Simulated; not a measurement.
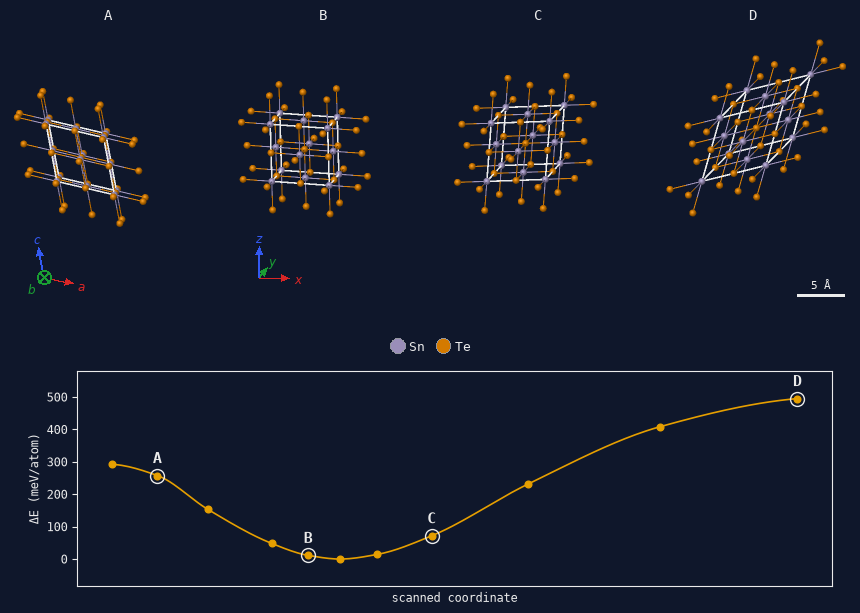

Frames of a one-coordinate scan of solid SnTe (Fm-3m). x, y and z are the Cartesian axes of the input. Style: ball-and-stick. Shown: the conventional cell (4 times the calculation's cell), slightly off an axis. Lengths and directions refer to the drawn axes.

Theory: DFT LDA, scalar-relativistic, plane waves, PAW. Settings: plane-wave cutoff 420 eV; k-point mesh 10 × 10 × 10; occupations gaussian; smearing width 0.03 eV; no spin polarisation. Energies (free energies at the smearing named) are counted from the cell as listed in its source, which wasn't relaxed.

> What is being scanned?

The ratio of the cell's length along [111] to its lengths across, counted as 1 for the reference, is changed at fixed volume (a trigonal path), with the atoms kept at their fractional coordinates. In the frames the relative ratio is 0.60 (A), 0.93 (B), 1.20 (C), 2.00 (D). The lowest computed point lies at the relative ratio 1.00 (0 meV/atom). The end points stand at 292 meV/atom (0.50) and 495 meV/atom (2.00). The unrelaxed reference is under a pressure of −1.7 GPa. The distortion takes the space group from Fm-3m to R-3m, except for Pm-3m at 0.50. At the relative ratio 2.00 the cell of the drawing goes a 6.313 → 7.086 Å, b 6.313 → 7.086 Å, c 6.313 → 7.086 Å, α 90.0° → 60.0°, β 90.0° → 60.0°, γ 90.0° → 60.0°.

Run times: 11 of the runs behind this (LDA single point; inputs of 2 atoms) needed 3.4 to 9.8 s of wall time each (median 8.5 s), on one thread (processor not recorded). Launch command: `dft run input.yaml --threads 1 --pin off --max-ram 1228MiB --backend cpu --events-out ev --progress --plain --runs-dir out`. The program was a development build.
